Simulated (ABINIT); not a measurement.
Geometry relaxation, with input and output: NbP (part 1 of 4)

NbP (I4₁md, 4 atoms in the cell), computed with Kohn-Sham DFT of a periodic cell, BLYP, unnamed-code PAW PBE default generated set, frozen core (ABINIT 10.8.3).

The structure derives from a Materials Project entry. The run did not end well.

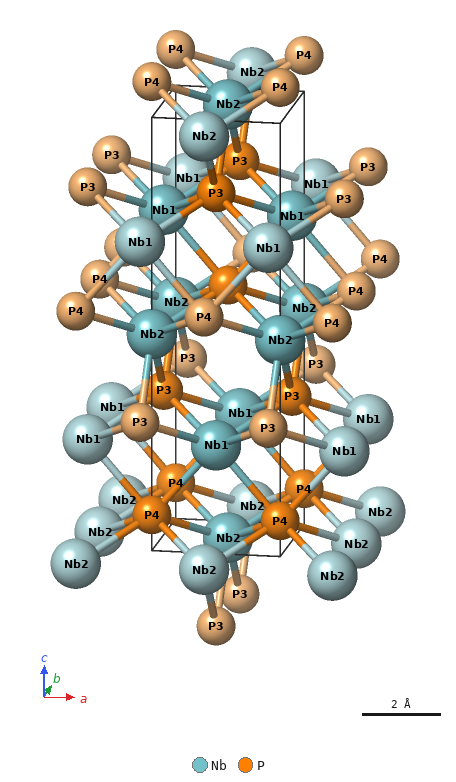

Figure 1. The input geometry (ball-and-stick view of the cell 2 times as large as that of the calculation, set on its symmetry axes, seen slightly off an axis; neighbours outside the cell are drawn fainter; atoms are numbered from 1 in the order of the input).

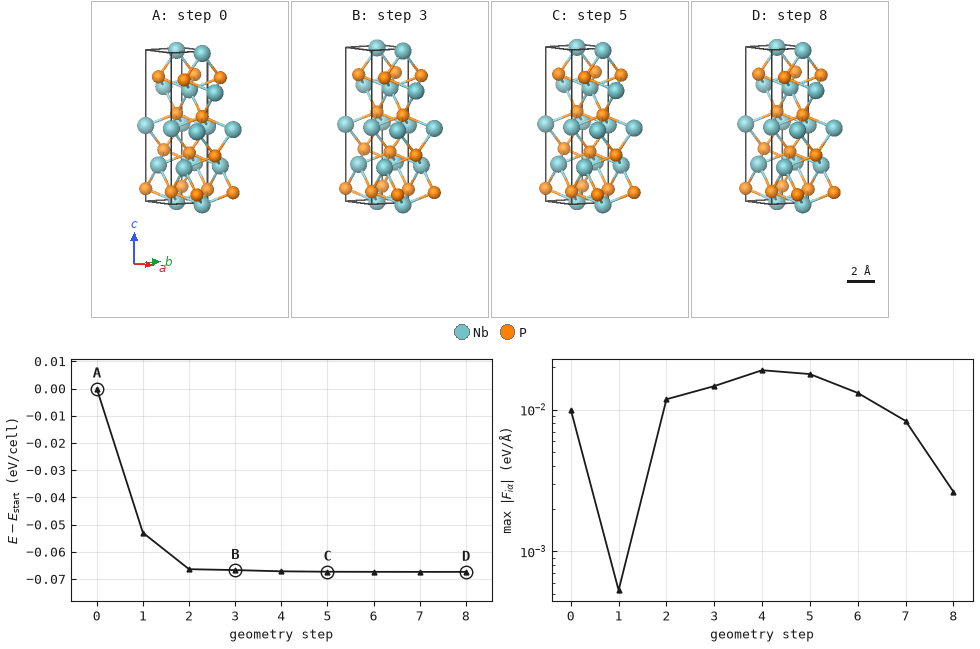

Figure 2. Frames of the relaxation (ball-and-stick view of the cell 2 times as large as that of the calculation, set on its symmetry axes, repeated 2 × 1 × 1, seen at an oblique angle) above the curves, on which the letters mark them (steps are counted from 0).

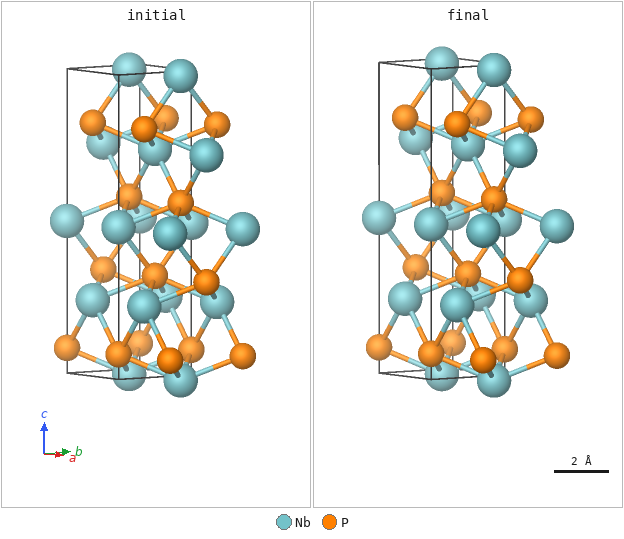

Figure 3. Before (left) and after (right) the relaxation, at one scale (ball-and-stick view of the cell 2 times as large as that of the calculation, set on its symmetry axes, repeated 2 × 1 × 1, seen at an oblique angle). The run was cut off at its time limit before it had confirmed the relaxation, so the last structure need not be the relaxed one. The atoms keep their places relative to the cell (all moves are under 0.005 Å). The drawn cell changes as follows: a = b 3.350 → 3.389 Å (+1.2 %), c 11.480 → 11.713 Å (+2.0 %); the volume changes by +4.4 %. Among the contacts that change: Nb1–P3 2.553 → 2.587 Å. The space group stays I4_1md (No. 109). The energy falls by 67.4 meV per cell of the calculation in 8 geometry steps. The largest force component goes from 0.01 to 0.0026 eV/Å. (Atoms are counted from 1 in the order of the input.)

These pictures come from the run below.

### The input
```
# Pseudopotentials
pp_dirpath "./"
pseudos "Nb.GGA_PBE-dft.xml, P.GGA_PBE-dft.xml"

# Structure
acell 3*1.0 Angstrom
rprim
    -1.6749232544     1.6749232544     5.7401081759
     1.6749232544    -1.6749232544     5.7401081759
     1.6749232544     1.6749232544    -5.7401081759
ntypat 2
znucl 41 15
natom 4
typat 1 1 2 2
chkprim 0
chksymtnons 0
tolsym 1.0e-6
xred
   0.2498808000   0.7498808000            1/2
   0.4998808000   0.4998808000            0.0
   0.8327477700   0.3327477700            1/2
   0.0827477700   0.0827477700            0.0

# Plane-wave basis
ecut 15.4
pawecutdg 30.8
pawxcdev 0
pawovlp -1
ecutsm 0.5

# k points
kptopt 1
ngkpt 8 8 8
nshiftk 1
shiftk 0.0 0.0 0.0

# Exchange and correlation
ixc -106131

# Bands and occupations
nband 22
occopt 3
tsmear 0.05 eV

# SCF cycle
nstep 80
tolvrs 1.0e-10

# Output
iomode 3
prteig 0
prtebands 0
prtwf 0
prtden 0

# Relaxation
ionmov 2
optcell 2
ntime 50
tolmxf 2.0e-5
dilatmx 1.08
```

Launch command:
```bash
abinit run.abi > log 2>&1
```

### What the program printed
```
.Version 10.8.3 of ABINIT
 Symmetries : space group I4_1 m d (#109); Bravais tI (body-center tetrag.)
================================================================================
 Values of the parameters that define the memory need of the present run
     intxc =       0    ionmov =       2      iscf =      17    lmnmax =      26
     lnmax =       8     mgfft =      48  mpssoang =       4    mqgrid =    3001
     natom =       4  nloc_mem =       2    nspden =       1   nspinor =       1
    nsppol =       1      nsym =       8    n1xccc =       1    ntypat =       2
    occopt =       3   xclevel =       2
       mpw =        1604          nfft =      110592          nkpt =          59
 PAW method is used; the additional fine FFT grid is defined by:
   mgfftf=        64    nfftf =    262144
================================================================================
================================================================================

--------------------------------------------------------------------------------
------------- Echo of variables that govern the present computation ------------
--------------------------------------------------------------------------------
 -outvars: echo values of preprocessed input variables --------
            acell      1.8897261259E+00  1.8897261259E+00  1.8897261259E+00 Bohr
              amu      9.29063800E+01  3.09737620E+01
          chkprim           0
      chksymtnons           0
          dilatmx      1.08000000E+00
             ecut      1.54000000E+01 Hartree
           ecutsm      5.00000000E-01 Hartree
           ionmov           2
                       outvar_i_n : Printing only first  50 k-points.
              ixc     -106131
                       outvar_i_n : Printing only first  50 k-points.
         kptrlatt        8    0    0      0    8    0      0    0    8
          kptrlen      5.06423397E+01
            natom           4
            nband          22
            ngfft          48      48      48
          ngfftdg          64      64      64
             nkpt          59
            nstep          80
             nsym           8
            ntime          50
           ntypat           2
                       prtocc : prtvol=0, do not print more k-points.
           occopt           3
          optcell           2
        pawecutdg      3.08000000E+01 Hartree
          pawovlp     -1.0000000000E+00
         pawxcdev           0
           prtden           0
        prtebands           0
           prteig           0
            prtwf           0
            rprim     -1.6749232544E+00  1.6749232544E+00  5.7401081759E+00
                       1.6749232544E+00 -1.6749232544E+00  5.7401081759E+00
                       1.6749232544E+00  1.6749232544E+00 -5.7401081759E+00
          spgroup         109
           tolmxf      2.00000000E-05
           tolsym      1.00000000E-06
           tolvrs      1.00000000E-10
           tsmear      1.83746611E-03 Hartree
            typat      1  1  2  2
           useylm           1
                       outvars : Printing only first  50 k-points.
           xangst      1.6749232544E+00 -1.8595383615E-16  2.8686856462E+00
                      -5.1753549168E-18  5.1439890359E-17  5.7387397341E+00
                      -9.2976918076E-17  1.6749232544E+00  3.8200163902E+00
                       2.2518008645E-19  7.4332199519E-18  9.4996230223E-01
            xcart      3.1651462327E+00 -3.5140182239E-16  5.4210302126E+00
                      -9.7800033971E-18  9.7207304725E-17  1.0844646405E+01
                      -1.7570091119E-16  3.1651462327E+00  7.2187847739E+00
                       4.2552869239E-19  1.4046749943E-17  1.7951685811E+00
             xred      2.4988080000E-01  7.4988080000E-01  5.0000000000E-01
                       4.9988080000E-01  4.9988080000E-01  1.3810941881E-17
                       8.3274777000E-01  3.3274777000E-01  5.0000000000E-01
                       8.2747770000E-02  8.2747770000E-02  2.2861943132E-18
            znucl       41.00000   15.00000

================================================================================

 chkinp: Checking input parameters for consistency.

================================================================================
== DATASET  1 ==================================================================

--- !DatasetInfo
iteration_state: {dtset: 1, }
dimensions: {natom: 4, nkpt: 59, mband: 22, nsppol: 1, nspinor: 1, nspden: 1, mpw: 1604, }
cutoff_energies: {ecut:  15.4, pawecutdg:  30.8, }
electrons: {nelect:   3.60000000E+01, charge:   0.00000000E+00, occopt:   3.00000000E+00, tsmear:   1.83746611E-03, }
meta: {optdriver: 0, ionmov: 2, optcell: 2, iscf: 17, paral_kgb: 0, }
...

 Real(R)+Recip(G) space primitive vectors, cartesian coordinates (Bohr,Bohr^-1):
 R(1)= -3.1651462  3.1651462 10.8472324  G(1)=  0.0000000  0.1579706  0.0460947
 R(2)=  3.1651462 -3.1651462 10.8472324  G(2)=  0.1579706  0.0000000  0.0460947
 R(3)=  3.1651462  3.1651462-10.8472324  G(3)=  0.1579706  0.1579706  0.0000000
 Unit cell volume ucvol=  4.3467683E+02 bohr^3
 Angles (23,13,12)=  1.48703633E+02  1.48703633E+02  4.48477262E+01 degrees

 Coarse grid specifications (used for wave-functions):

 getcut: wavevector=  0.0000  0.0000  0.0000  ngfft=  48  48  48
         ecut(hartree)=     17.963   => boxcut(ratio)=   2.14721

 Fine grid specifications (used for densities):

 getcut: wavevector=  0.0000  0.0000  0.0000  ngfft=  64  64  64
         ecut(hartree)=     35.925   => boxcut(ratio)=   2.02233

--- Pseudopotential description ------------------------------------------------
- pspini: atom type   1  psp file is ./Nb.GGA_PBE-dft.xml
 Pseudopotential format is: paw10
 basis_size (lnmax)=  8 (lmn_size= 26), orbitals=   0   0   0   1   1   2   2   3
 Spheres core radius: rc_sph= 2.63805767
 Shapefunction is NUMERIC type: directly read from atomic data file
 Radius for shape functions =  2.63805767
 Compensation charge density is not taken into account in XC energy/potential

- pspini: atom type   2  psp file is ./P.GGA_PBE-dft.xml
 Pseudopotential format is: paw10
 basis_size (lnmax)=  6 (lmn_size= 18), orbitals=   0   0   1   1   2   2
 Spheres core radius: rc_sph= 2.62860904
 Shapefunction is NUMERIC type: directly read from atomic data file
 Radius for shape functions =  2.62860904
 Compensation charge density is not taken into account in XC energy/potential

   2.83230295E+03                                ecore*ucvol(ha*bohr**3)
--------------------------------------------------------------------------------

================================================================================

=== [ionmov= 2] Broyden-Fletcher-Goldfarb-Shanno method (forces)
================================================================================

--- Iteration: ( 1/50) Internal Cycle: (1/1)
--------------------------------------------------------------------------------

---SELF-CONSISTENT-FIELD CONVERGENCE--------------------------------------------

--- !BeginCycle
iteration_state: {dtset: 1, itime: 1, icycle: 1, }
solver: {iscf: 17, nstep: 80, nline: 4, wfoptalg: 10, }
tolerances: {tolvrs: 1.00E-10, }
...

     iter   Etot(hartree)      deltaE(h)  residm     nres2
 ETOT  1  -127.93067304700    -1.279E+02 7.283E-01 4.830E+01
 ETOT  2  -128.37389993327    -4.432E-01 1.479E-02 1.412E+01
 ETOT  3  -128.35765559643     1.624E-02 4.516E-03 1.334E+00
 ETOT  4  -128.35825413058    -5.985E-04 3.847E-03 1.766E-01
 ETOT  5  -128.35817121724     8.291E-05 9.541E-04 9.253E-03
 ETOT  6  -128.35816932189     1.895E-06 1.115E-03 1.103E-03
 ETOT  7  -128.35816874132     5.806E-07 3.708E-04 2.443E-05
 ETOT  8  -128.35816878703    -4.571E-08 3.949E-04 6.170E-06
 ETOT  9  -128.35816878186     5.171E-09 2.790E-04 1.505E-07
 ETOT 10  -128.35816878194    -8.097E-11 2.446E-04 5.850E-08
 ETOT 11  -128.35816878185     9.175E-11 1.446E-04 1.788E-09
 ETOT 12  -128.35816878185     5.116E-13 1.600E-04 2.521E-10
 ETOT 13  -128.35816878185     0.000E+00 9.565E-05 6.046E-13

 At SCF step   13       nres2   =  6.05E-13 < tolvrs=  1.00E-10 =>converged.

 Cartesian components of stress tensor (hartree/bohr^3)
  sigma(1 1)= -2.61335170E-04  sigma(3 2)=  0.00000000E+00
  sigma(2 2)= -2.61335170E-04  sigma(3 1)=  0.00000000E+00
  sigma(3 3)= -2.69826364E-04  sigma(2 1)=  0.00000000E+00

--- !ResultsGS
iteration_state: {dtset: 1, itime: 1, icycle: 1, }
comment   : Summary of ground state results
lattice_vectors:
- [ -3.1651462,   3.1651462,  10.8472324, ]
- [  3.1651462,  -3.1651462,  10.8472324, ]
- [  3.1651462,   3.1651462, -10.8472324, ]
lattice_lengths: [  11.73451,   11.73451,   11.73451, ]
lattice_angles: [148.704, 148.704,  44.848, ] # degrees, (23, 13, 12)
lattice_volume:   4.3467683E+02
convergence: {deltae:  0.000E+00, res2:  6.046E-13, residm:  9.565E-05, diffor: null, }
etotal    :  -1.28358169E+02
entropy   :   0.00000000E+00
fermie    :   3.82491202E-01
cartesian_stress_tensor: # hartree/bohr^3
- [ -2.61335170E-04,   0.00000000E+00,   0.00000000E+00, ]
- [  0.00000000E+00,  -2.61335170E-04,   0.00000000E+00, ]
- [  0.00000000E+00,   0.00000000E+00,  -2.69826364E-04, ]
pressure_GPa:   7.7720E+00
xred      :
- [  2.4988E-01,   7.4988E-01,   5.0000E-01, Nb]
- [  4.9988E-01,   4.9988E-01,   1.3811E-17, Nb]
- [  8.3275E-01,   3.3275E-01,   5.0000E-01,  P]
- [  8.2748E-02,   8.2748E-02,   2.2862E-18,  P]
cartesian_forces: # hartree/bohr
- [  5.70144672E-20,   4.34619400E-20,   1.94556588E-04, ]
- [  2.80435855E-21,   4.34619400E-20,   1.94556588E-04, ]
- [ -2.27600570E-20,  -3.63125842E-20,  -1.94556588E-04, ]
- [ -3.70587687E-20,  -5.06112959E-20,  -1.94556588E-04, ]
force_length_stats: {min:   1.94556588E-04, max:   1.94556588E-04, mean:   1.94556588E-04, }
...

 Integrated electronic density in atomic spheres:
 ------------------------------------------------
 Atom  Sphere_radius  Integrated_density
    1        2.63806         11.48142627
    2        2.63806         11.48142627
    3        2.62861          5.01396516
    4        2.62861          5.01396516

---OUTPUT-----------------------------------------------------------------------
```
